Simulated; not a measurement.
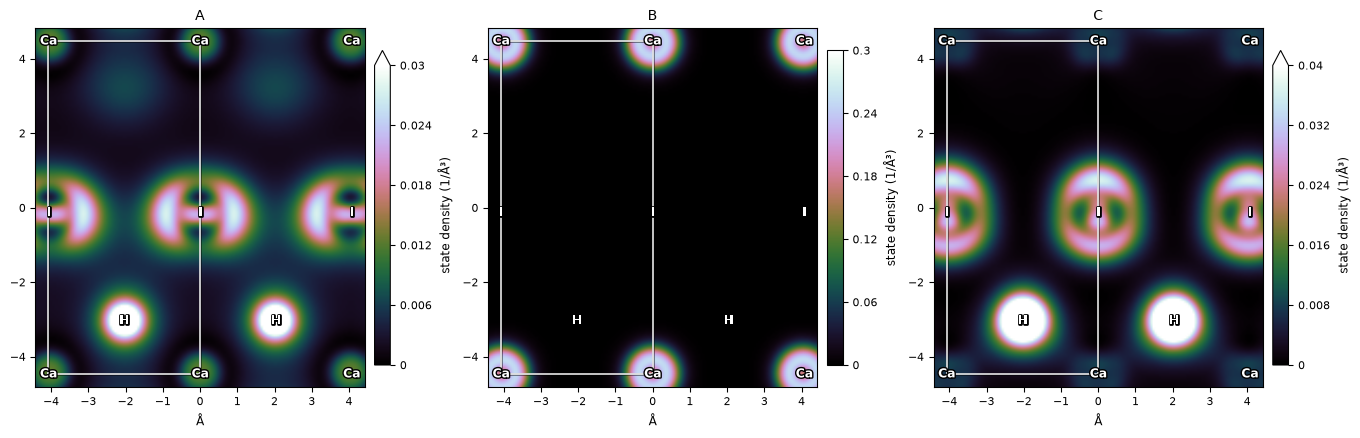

CaHI: densities of the states in three energy windows, on the (010) plane of the conventional cell.

Space group P4/nmm; not relaxed (largest force 0.9 eV/Å). Spin-orbit coupling, left out here, splits and shifts the levels of such heavy elements, by tenths of an eV up to several eV.

Level of theory: DFT PBE, scalar-relativistic, plane waves, PAW.

In a PAW calculation such maps are meaningful between the atoms, not at the nuclei.

Match the panels to the energy ranges (zero at the valence-band maximum): −20.78 to −20.62 eV, −3.7 to −2.4 eV and −0.6 to 0.0 eV.

Panel A: −3.7 to −2.4 eV, the lower third of the upper valence band, mainly I 5p (70 %), H 1s (15 %) and Ca 4s (15 %).
Panel B: −20.78 to −20.62 eV, a separate group of bands (semicore or deep states), mainly Ca 3p (over 95 %).
Panel C: −0.6 to 0.0 eV, the top of the valence band, mainly I 5p (60 %) and H 1s (40 %).
The characters are Löwdin shares on a minimal set of atomic orbitals.

Run time: 13 s on 2 threads of Arm Neoverse N1, with other jobs on the host, peak memory 0.48 GiB.
